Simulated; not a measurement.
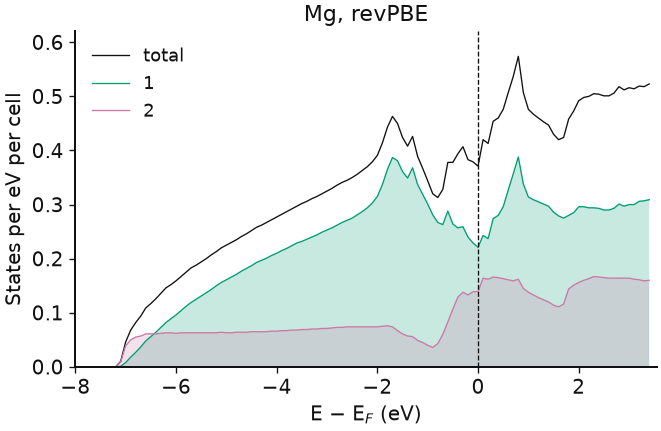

Density of states. Energies are counted from the Fermi level. The partial curves are projected on Löwdin-orthogonalised atomic shells.

Structure: bcc Mg, space group Im-3m, 1 atom in the primitive cell; cubic a = 3.546 Å.

Computed with an electronic-structure code: revPBE with D3(BJ) dispersion, SSSP efficiency PAW, non-collinear spin, ferromagnetic start that ends with little or no moment, no spin-orbit coupling, 11×11×11 k mesh in the self-consistent step, 408 eV cutoff, Fermi-Dirac smearing of 0.05 eV.

The numbered curves are projections. Which is which? The candidates: Mg p, Mg s.

Answer. 1 is Mg p; 2 is Mg s.

Metal or insulator, and how many states lie at the Fermi level?

Answer. It is a metal. The density of states at the Fermi level is about 0.39 per eV and cell (mean within 0.25 eV).

The density of states comes from the program's own step for it, whose mesh and broadening can differ from those of the self-consistent step. The potentials were made for another functional. This isn't the form of Mg at room conditions, which is hcp.

Time and hardware: the run behind this took 4.3 s (wall time) on 2 threads of Intel Xeon Platinum 8375C (Ice Lake). The host was shared with other jobs. The program was a development build.
